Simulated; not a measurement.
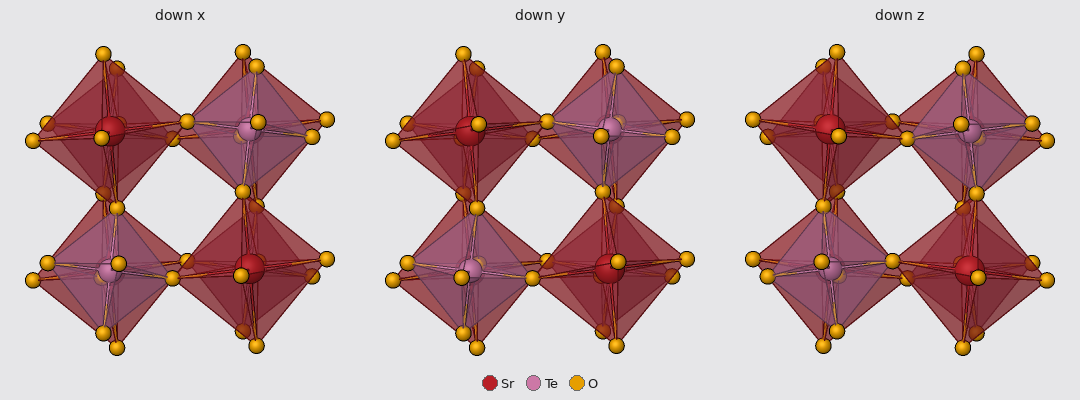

Blocks of 2 × 2 × 2 octahedra, seen down the three pseudocubic axes x, y and z (centre-to-centre directions). The cavity atoms are not drawn.

The compound is Ba₂SrTeO₆, taken as the end point of a relaxation with DFT PBEsol, scalar-relativistic, plane waves, PAW.

Question: Which atoms centre the octahedra, which link them, and which fill the cavities?

Answer: Sr and Te at the centres, O at the shared corners, Ba in the cavities: a perovskite-type framework of corner-sharing octahedra.

Question: Give the tilt system in Glazer's notation, with the angles.

Answer: About x: out of phase, 6.3°; about y: out of phase, 6.3°; about z: out of phase, 6.3°. Glazer symbol a-a-a- (angles are the components of the best-fitting rigid rotation, averaged over the octahedra).

Question: What are the Sr–O–Te angles?

Answer: Sr–O–Te angles along x: 161.9°; along y: 161.9°; along z: 161.9°.

Question: How are Sr and Te ordered over the octahedra?

Answer: Sr and Te are ordered in the rock-salt pattern: every octahedron is linked to six of the other kind.

Question: Which space group does the whole structure have?

Answer: R-3 (No. 148).

Run time: the PBEsol cell relaxation behind this (10 atoms in its input) took 2.2 min (wall time) on 2 threads of Arm Neoverse V1, with a peak memory of 0.66 GiB. The command was `dft run input.yaml --threads 2 --pin off --max-ram 5120MiB --backend cpu --events-out ev --progress --plain --runs-dir out`. The host was shared with other jobs. The program was a development build.
